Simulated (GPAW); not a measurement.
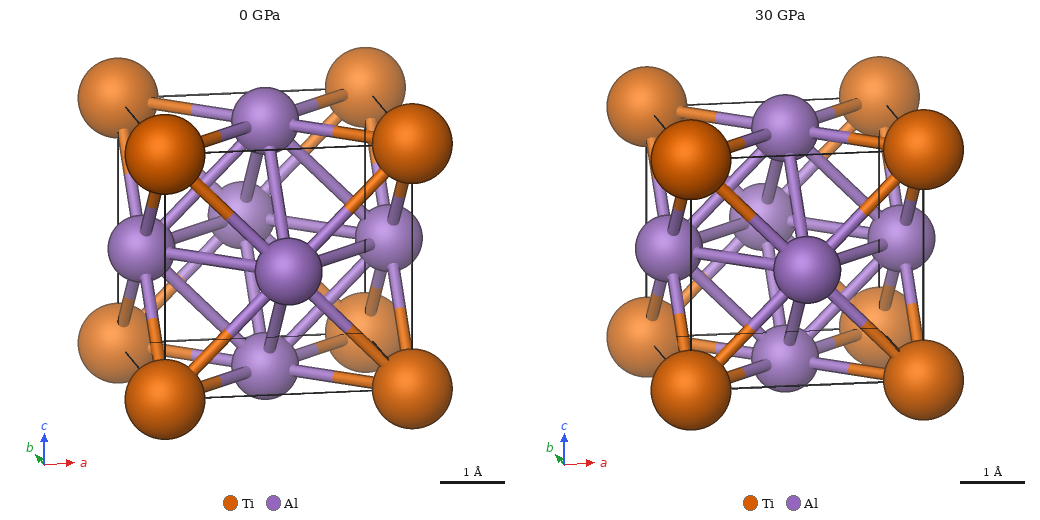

TiAl3, Cu₃Au (L1₂) type, space group Pm-3m (No. 221), relaxed (cell and atoms) under a series of hydrostatic pressures; the conventional cell is drawn at the lowest and the highest, to one scale (sticks follow a distance rule). The start was a structure listed in the Materials Project. It needn't be the stable form of this composition.

Alike in all runs: GPAW 26.7.0; functional PBEsol; potentials PAW data sets generated in the run's folder for this functional; cutoff 600 eV; k mesh 7 × 7 × 7 on the run's cell of 4 atoms; occupations fermi-dirac, width 0.05 eV; no spin polarisation; no spin-orbit coupling.

```tsv
pressure (GPa)	volume (Å³/atom)	a (Å)
0.0	15.411	3.950
2.0	15.143	3.927
5.0	14.795	3.897
10.0	14.285	3.852
20.0	?	?
30.2	12.806	3.714
```

What equation of state do the given rows imply, and what volume does it predict for the missing row?

The fit gives V0 = 15.41 Å³/atom, B0 = 113 GPa and B0′ = 4.0, which puts the volume at 20.0 GPa at 13.46 Å³/atom. The run gave volume 13.460 Å³/atom; a 3.776 Å.

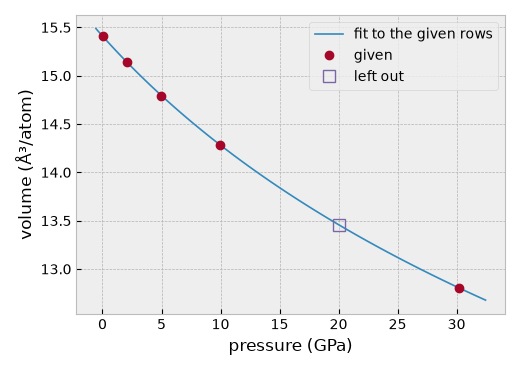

Volume against pressure, with the fit. The structure was kept in its own symmetry, so a change to another phase within this range wouldn't be seen.

Caveat: the grids may change between steps.

Run times: 6 timed runs behind this (PBEsol cell relaxation; inputs of 4 atoms) took 39 to 68 s of wall time each (median 55 s), on one thread of Arm Neoverse V2. The hosts were shared, so the times are rough.
